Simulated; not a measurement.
**Run report: Sn₄HO, geometry relaxation (part 2 of 2)**

Continued. System: Sn₄HO (slab, 6 atoms in the cell). Method: DFT PBEsol, scalar-relativistic, plane waves, PAW, no spin polarisation; cutoff 420 eV, 9×9×1 k-mesh, Gaussian smearing of 0.1 eV. The structure derives from an entry of the Crystallography Open Database. The input holds or restrains some coordinates. It belongs to a series of runs on one base structure; here: OH put at a bridge Sn-Sn site.

Geometry of the input (Å; fractional positions):
```
3.4135  0.0000  0.0000
0.3483  3.3957  0.0000
0.0000  0.0000  26.7417
Sn 0.5000  0.5000  0.3179
Sn 0.0000  0.0000  0.4034
Sn 0.5000  0.5000  0.4943
Sn 0.0000  0.0000  0.5748
O  -0.0000  0.5000  0.6175
H  -0.0045  0.6176  0.6504
```

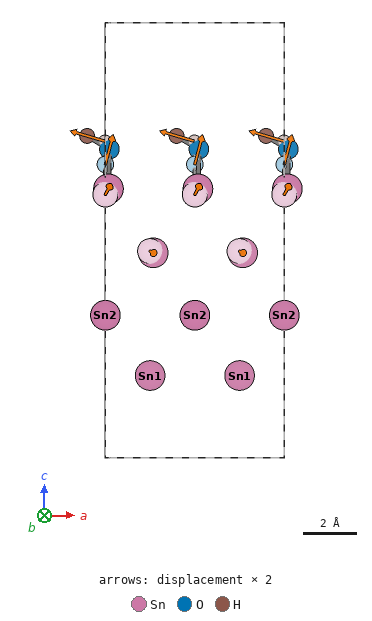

Figure 1. Start (faint) and end (solid) with the displacements as orange arrows, magnified 2 times (ball-and-stick view of the 2 × 1 repeat of the cell, with the vacuum cut short, along the b axis). Over 9 geometry steps the energy falls by 138 meV per atom. The largest force component left free by the constraints goes from 2.6 to 0.022 eV/Å. The largest moves, 0.71 Å, are those of O5 and H6. By element the largest moves are H 0.71 Å, O 0.70 Å, Sn 0.43 Å. The cell stays as it was. Distances before and after: Sn4–O5 2.052 → 2.290 Å, O5–H6 0.967 → 0.982 Å. Among the angles that change: Sn4–O5–H6 148.2° → 108.0°, O5–Sn4–O5 112.5° → 97.0°, Sn4–O5–Sn4 112.5° → 97.0°. (Atoms are counted from 1 in the order of the input.)

```
WARN: The output density's exchange-correlation potential varies sharply where the density is thin. Do not read a vacuum level from v_tot or v_xc, or from such a field of the output density. On a cell that repeats whose density bears no net charge and no dipole along the vacuum's axis use v_es (v_loc + v_h of the components); under efield.dipole_correction with no amplitude use v_es + v_field, which holds any external_charges[].barrier, or the levels of the report's work_function block, which leave it out; under a non-zero efield.amplitude the vacuum is tilted and has no level; on a cell that repeats and bears such a dipole with no correction it is tilted too, and efield.dipole_correction with no amplitude gives each side of its ramp a level where efield: is served; in a cell that repeats whose density bears a net charge (total_charge, or a fill off its count) it is curved and has none; of a slab under crystal.periodic whose density bears no net charge use v_es, which has a level on each side, short of where the two are joined; of another it falls or rises all the way out and has none; of a slab beside external_charges read slab_vacuum_level instead, which it has where they leave it neutral. The grid or the basis barely resolves most such structure, and the values can differ between equally converged runs; as a rule a tighter scf.convergence.dr2_threshold does not remove it. Where the density itself ripples (under the LDA too) a higher basis.ecutwfc lessens it. The files hold the spikes' plane waves up to the density's cutoff. Files: v_tot_of_output_density and the like, and their columns of v_z.tsv (output.write_potential); v_xc_of_output_density and the like, and their columns of v_comp_z.tsv (output.write_potential_components). Measured: with its Gaussian average of σ = 0.25 Å subtracted twice, the exchange-correlation potential is over 0.1 eV at 46 of the grid points where the equally averaged density (valence and model cores) is under 1e-3 e/Å³, and 0.143 eV at the most among them, at an averaged density of 2.3e-7 e/Å³. The input density's (outcome.potential() and, of a run that writes arrays, v_tot and v_xc) is over 0.1 eV, so measured, at 40 points of its own thin density, 0.122 eV at the most. See output.write_potential in the manual, Limitations
SCF converged after 7 iterations
Free energy (F): -24374.732406 eV
Harris-Foulkes:  -24374.732406 eV  (|F-HF|=1.46e-11)
Internal energy: -24374.715678 eV  (E = F + TS)
E sigma→0 (E₀):  -24374.724042 eV
Entropy (-TS):   -0.016728 eV (-2.788 meV/atom)
Fermi energy:    1.538166 eV
Dipole field:    D = 0.007318 V/Å  (p = 0.012536 e·Å, saw-weighted, corrected)
Work function:   Φ+ = 3.8990 eV   Φ− = 4.0947 eV
Levels:          The Fermi level and band energies are counted from a zero that moves with the ramp; work functions are not
--- Per-component energies (eV) ---
  E_band       = -901.434740
  E_kinetic    = 930.983487
  E_local      = -55502.461542  (includes V_loc(G=0)·N_el)
  E_nonlocal   = -73.548623
  E_hartree    = 27839.100137
  E_xc         = -1598.071113
  E_vxc        = -490.959150  (∫ρ·V_xc dr)
  E_paw        = -16406.286042  (= ΣΔE_a)
  E_vpaw       = -1443.817231  (= ΣTr[D̂ρ^β])
  E_aug_tail   = 0.001219  (compensation charges beyond the density's cutoff)
  E_efield     = 0.000046  (sawtooth field / dipole correction)
  E_vefield    = 0.168517  (∫n·V_field dr)
  E_ewald      = 20434.392106
  E_core_change = 1.174647  (= ΣΔE_core)
  E_smearing   = -0.016728  (= −TS)
  E_closure    = 0.000000  (closes the sum)
  Σ components = -24374.732406   (vs F -24374.732406, Δ=0.00e0)
--- Forces (eV/Å), atoms counted from 1 ---
  atom   1  Sn     0.01662138    -0.01158476     0.15117351
  atom   2  Sn    -0.01517991     0.00153195    -0.15786304
  atom   3  Sn    -0.00372642     0.00248029     0.00351675
  atom   4  Sn     0.00606927     0.01695216    -0.00611580
  atom   5  O     -0.02195988    -0.01405454     0.01205520
  atom   6  H      0.01817225     0.00467742    -0.00276852
  max |Σ_I F_I| component: 3.30e-6 eV/Å
--- Band table (eV; the first three rows and the last of 41) ---
  k-point 0: bands = ["-20.2407", "-20.0769", "-20.0504", "-20.0061", "-20.0008", "-19.9819", "-19.9614", "-19.9538", "-19.9451", "-19.9235", "-19.9008", "-19.8950", "-19.8722", "-19.8534", "-19.8439", "-19.8312", "-19.8108", "-19.8049", "-19.7763", "-19.7491", "-18.6894", "-9.2364", "-8.3015", "-6.9607", "-5.3505", "-3.9276", "-2.5701", "-1.9226", "-0.2627", "2.0634", "3.5861", "4.1957", "4.2665", "4.7336", "5.1226", "5.3216", "5.4957", "6.1414"]
  k-point 1: bands = ["-20.2424", "-20.0802", "-20.0582", "-20.0052", "-19.9906", "-19.9863", "-19.9537", "-19.9488", "-19.9393", "-19.9174", "-19.9002", "-19.8938", "-19.8751", "-19.8571", "-19.8443", "-19.8322", "-19.8150", "-19.8054", "-19.7808", "-19.7527", "-18.6376", "-9.0733", "-8.1610", "-6.8491", "-5.2603", "-3.9857", "-2.7697", "-1.8643", "-0.0745", "1.8093", "2.8592", "3.1798", "4.0649", "4.5855", "5.0195", "5.1710", "5.4818", "5.8024"]
  k-point 2: bands = ["-20.2731", "-20.0810", "-20.0532", "-20.0030", "-19.9971", "-19.9715", "-19.9458", "-19.9357", "-19.9193", "-19.9102", "-19.8978", "-19.8892", "-19.8779", "-19.8588", "-19.8470", "-19.8301", "-19.8195", "-19.8120", "-19.7897", "-19.7586", "-18.5132", "-8.5878", "-7.7559", "-6.5198", "-5.0650", "-4.2788", "-2.9263", "-1.7879", "-0.1684", "0.3119", "1.4702", "2.5857", "3.4858", "4.4645", "4.7899", "5.2093", "5.4857", "5.9546"]
  k-point 40: bands = ["-20.1861", "-20.0736", "-20.0420", "-20.0209", "-20.0104", "-19.9482", "-19.9417", "-19.9299", "-19.9187", "-19.9103", "-19.8950", "-19.8880", "-19.8718", "-19.8505", "-19.8424", "-19.8224", "-19.8078", "-19.7884", "-19.7757", "-19.7668", "-18.4773", "-7.0544", "-6.2498", "-5.4043", "-5.1193", "-4.6553", "-2.7181", "-2.5207", "-1.9272", "-1.0712", "-0.1372", "0.9950", "2.5894", "3.6819", "4.0510", "4.9147", "5.4139", "6.2259"]
--- Relaxed structure (10 steps of the walk, 10 accepted, 0 SCFs on fresh bases) ---
  F+E_penalty+E_count = -24374.73240630 eV   max|allowed force component| = 2.196e-2 eV/Å
  atoms:
    - { symbol: Sn, position: [0.4999999999999999, 0.49999999999999994, 0.3178552083999999] }
    - { symbol: Sn, position: [0.0, 0.0, 0.4033861282999999] }
    - { symbol: Sn, position: [0.5345400099041154, 0.5805394486983717, 0.4920665727601576] }
    - { symbol: Sn, position: [0.03461473107860786, 0.09935600303181195, 0.5828069428965539] }
    - { symbol: O, position: [0.044818032062598025, 0.6029541809845386, 0.6392162601855689] }
    - { symbol: H, position: [-0.20413567189024873, 0.6234108090427808, 0.6579157966021401] }
```

### Trajectory as extended XYZ (Å, eV, eV/Å), 10 frames, from step=1 to step=10
```
6
Lattice="3.4135 0.0000 0.0000 0.3483 3.3957 0.0000 0.0000 0.0000 26.7417" Properties=species:S:1:pos:R:3:forces:R:3 step=1 energy=-24373.90225
Sn    1.8809    1.6978    8.5000    0.0054  -0.0162   0.1890
Sn    0.0000    0.0000   10.7872    0.0000  -0.0039  -0.0454
Sn    1.8809    1.6978   13.2194    0.0073   0.0352  -0.6081
Sn    0.0000    0.0000   15.3723   -0.0139  -0.1108  -2.6099
O     0.1742    1.6978   16.5123    0.0421   0.3846   1.9060
H     0.1998    2.0970   17.3923   -0.0408  -0.2890   1.1686
6
Lattice="3.4135 0.0000 0.0000 0.3483 3.3957 0.0000 0.0000 0.0000 26.7417" Properties=species:S:1:pos:R:3:forces:R:3 step=2 energy=-24374.41052
Sn    1.8809    1.6978    8.5000    0.0027  -0.0110   0.1459
Sn    0.0000    0.0000   10.7872   -0.0022  -0.0061  -0.3087
Sn    1.8833    1.7186   13.0499    0.0004   0.0562  -0.0882
Sn   -0.0004    0.0251   15.2987   -0.0195  -0.2327  -0.8208
O     0.1731    1.7240   16.6389    0.0557   0.5934   1.1536
H     0.1935    2.0287   17.5743   -0.0370  -0.3990  -0.0791
6
Lattice="3.4135 0.0000 0.0000 0.3483 3.3957 0.0000 0.0000 0.0000 26.7417" Properties=species:S:1:pos:R:3:forces:R:3 step=3 energy=-24374.51172
Sn    1.8809    1.6978    8.5000    0.0002  -0.0040   0.1311
Sn    0.0000    0.0000   10.7872   -0.0070   0.0005  -0.3536
Sn    1.8858    1.7510   13.0401    0.0114   0.0223   0.0258
Sn    0.0021    0.0349   15.3210   -0.0216  -0.1264   0.1685
O     0.1769    1.7553   16.7798    0.0363   0.3492   0.5166
H     0.1881    1.9457   17.7490   -0.0192  -0.2410  -0.4884
6
Lattice="3.4135 0.0000 0.0000 0.3483 3.3957 0.0000 0.0000 0.0000 26.7417" Properties=species:S:1:pos:R:3:forces:R:3 step=4 energy=-24374.54694
Sn    1.8809    1.6978    8.5000    0.0029  -0.0055   0.1245
Sn    0.0000    0.0000   10.7872   -0.0075  -0.0071  -0.1914
Sn    1.9021    1.7931   13.1210   -0.0199   0.0453   0.0102
Sn    0.0062    0.1262   15.4936    0.0079  -0.0773   0.0257
O     0.2269    1.8390   16.9545    0.1201   0.0742  -0.3565
H     0.1545    1.9565   17.9118   -0.1037  -0.0297   0.3874
6
Lattice="3.4135 0.0000 0.0000 0.3483 3.3957 0.0000 0.0000 0.0000 26.7417" Properties=species:S:1:pos:R:3:forces:R:3 step=5 energy=-24374.55618
Sn    1.8809    1.6978    8.5000    0.0080  -0.0023   0.1293
Sn    0.0000    0.0000   10.7872   -0.0079  -0.0128  -0.1159
Sn    1.9201    1.8299   13.1660   -0.0131   0.0186  -0.0006
Sn    0.0523    0.1624   15.5871   -0.0421   0.0098   0.0163
O     0.3338    1.8723   17.0567   -0.3315   0.1251   1.6916
H    -0.0117    1.9492   18.0132    0.3867  -0.1380  -1.7214
6
Lattice="3.4135 0.0000 0.0000 0.3483 3.3957 0.0000 0.0000 0.0000 26.7417" Properties=species:S:1:pos:R:3:forces:R:3 step=6 energy=-24374.66357
Sn    1.8809    1.6978    8.5000    0.0052  -0.0001   0.1288
Sn    0.0000    0.0000   10.7872    0.0068  -0.0217  -0.1284
Sn    1.9623    1.8439   13.1572   -0.0535   0.0327   0.0413
Sn    0.0606    0.1840   15.6090    0.0680  -0.0310   0.3777
O     0.4342    1.8772   17.1533   -0.1670   0.1365   0.1868
H    -0.1840    1.9873   17.9190    0.1408  -0.1160  -0.6038
6
Lattice="3.4135 0.0000 0.0000 0.3483 3.3957 0.0000 0.0000 0.0000 26.7417" Properties=species:S:1:pos:R:3:forces:R:3 step=7 energy=-24374.71309
Sn    1.8809    1.6978    8.5000    0.0110  -0.0067   0.1413
Sn    0.0000    0.0000   10.7872   -0.0026  -0.0139  -0.1108
Sn    1.9655    1.8577   13.1685    0.0094   0.0129   0.0090
Sn    0.1570    0.2183   15.6196   -0.0508   0.0195   0.1295
O     0.4201    1.9191   17.1425   -0.1878   0.0331   0.2428
H    -0.3305    1.9956   17.7831    0.2211  -0.0453  -0.4120
6
Lattice="3.4135 0.0000 0.0000 0.3483 3.3957 0.0000 0.0000 0.0000 26.7417" Properties=species:S:1:pos:R:3:forces:R:3 step=8 energy=-24374.72982
Sn    1.8809    1.6978    8.5000    0.0148  -0.0089   0.1476
Sn    0.0000    0.0000   10.7872   -0.0064  -0.0019  -0.1490
Sn    2.0339    1.9508   13.1612    0.0017  -0.0246   0.0117
Sn    0.1630    0.2581   15.5888   -0.0271   0.0285   0.0833
O     0.3764    1.9690   17.1100   -0.0172   0.0318  -0.0304
H    -0.4509    2.0529   17.6341    0.0339  -0.0241  -0.0633
6
Lattice="3.4135 0.0000 0.0000 0.3483 3.3957 0.0000 0.0000 0.0000 26.7417" Properties=species:S:1:pos:R:3:forces:R:3 step=9 energy=-24374.73178
Sn    1.8809    1.6978    8.5000    0.0163  -0.0116   0.1529
Sn    0.0000    0.0000   10.7872   -0.0120  -0.0041  -0.1392
Sn    2.0363    1.9581   13.1702   -0.0156   0.0121  -0.0204
Sn    0.1454    0.3215   15.5894    0.0268   0.0137  -0.0136
O     0.3635    2.0319   17.0973   -0.0494  -0.0305   0.0279
H    -0.4798    2.0923   17.5984    0.0340   0.0205  -0.0076
6
Lattice="3.4135 0.0000 0.0000 0.3483 3.3957 0.0000 0.0000 0.0000 26.7417" Properties=species:S:1:pos:R:3:forces:R:3 step=10 energy=-24374.73241
Sn    1.8809    1.6978    8.5000    0.0166  -0.0116   0.1512
Sn    0.0000    0.0000   10.7872   -0.0152   0.0015  -0.1579
Sn    2.0269    1.9713   13.1587   -0.0037   0.0025   0.0035
Sn    0.1528    0.3374   15.5853    0.0061   0.0170  -0.0061
O     0.3630    2.0474   17.0938   -0.0220  -0.0141   0.0121
H    -0.4797    2.1169   17.5938    0.0182   0.0047  -0.0028
```

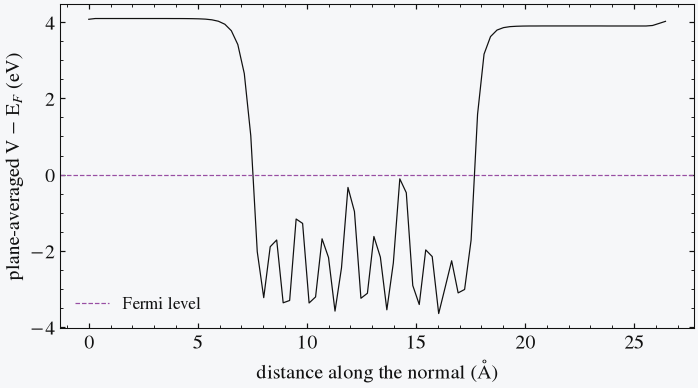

Figure 2. Plane average of the electrostatic potential energy of an electron across the cell, from the Fermi level. The vacuum level lies 3.90 eV above the Fermi level on the upper side and 4.09 eV on the lower.

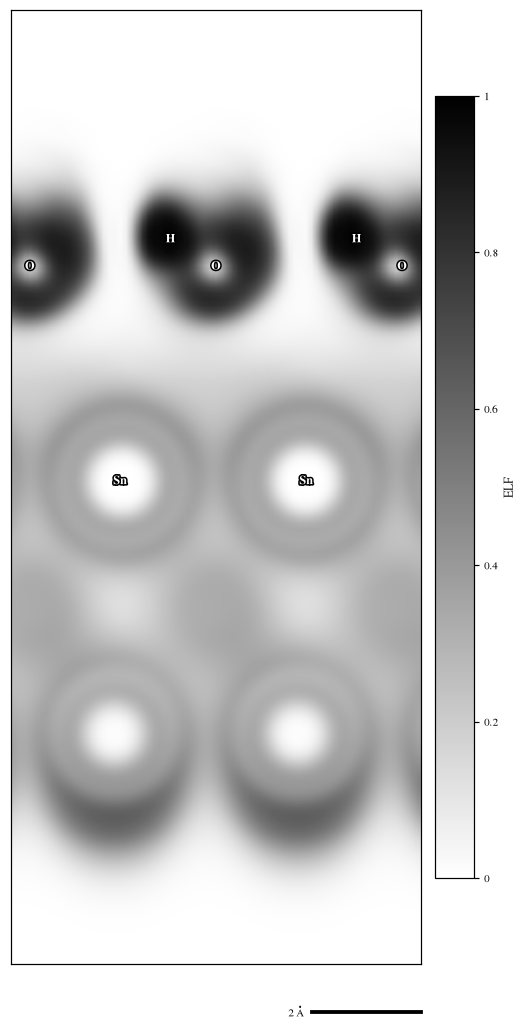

Figure 3. ELF on the (010) plane of the calculation cell, a cut from vacuum to vacuum. The plotted fields are those of the smooth pseudo-waves, so they aren't physical inside the PAW spheres.

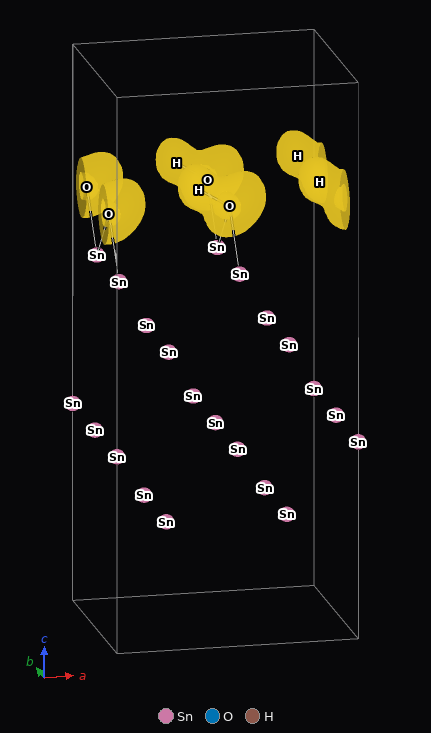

Figure 4. Isosurface of the ELF at 0.7 (yellow), seen slightly off an axis. Core shells and regions of very low density are left out. Sticks mark near contacts. Sn–O (2.27 Å): the ELF is about 0.20 at the midpoint; no shared pair; the contact is polar.

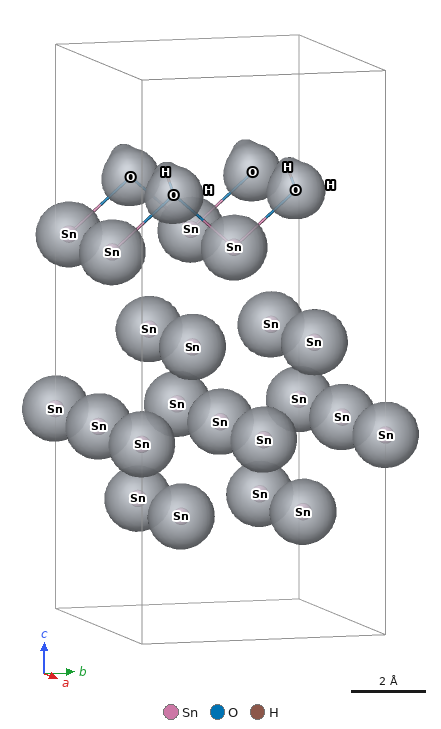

Figure 5. Isosurface of the valence pseudo-density at 0.8 e/Å³ (grey), seen slightly off an axis. Sticks mark near contacts. At this value the density breaks into separate islands; it holds about 70 % of the electrons treated as valence (semicore included). It is pinched off along the Sn–O (2.27 Å) contacts. On the grid the lowest density along these lines, outside the cores, is 2.1 e/Å³ (O–H, 0.98 Å) and 0.44 e/Å³ (Sn–O, 2.27 Å).

### Results in brief

```csv
quantity,value
outcome,converged under the restraints of the input
electrons treated,63
free energy,−24374.7324 eV
"work function, top face",3.90 eV
"work function, bottom face",4.09 eV
Fermi energy,1.538 eV
gap on the k-point mesh,none (metallic)
final volume,309.97 Å³
work function (upper face),3.90 eV
"largest force (length of the vector) at the end, held atoms and coordinates included",0.159 eV/Å
wall time,3.9 min (CPU time 7.7 min)
peak memory,0.74 GiB
```

### Remarks

The program warns: the exchange-correlation potential is rough where the density is thin. The cell holds an odd number of electrons but the run has no spin polarisation.

Hardware used: 2 threads of Arm Neoverse V2. The host was shared with other jobs. The program was a development build.
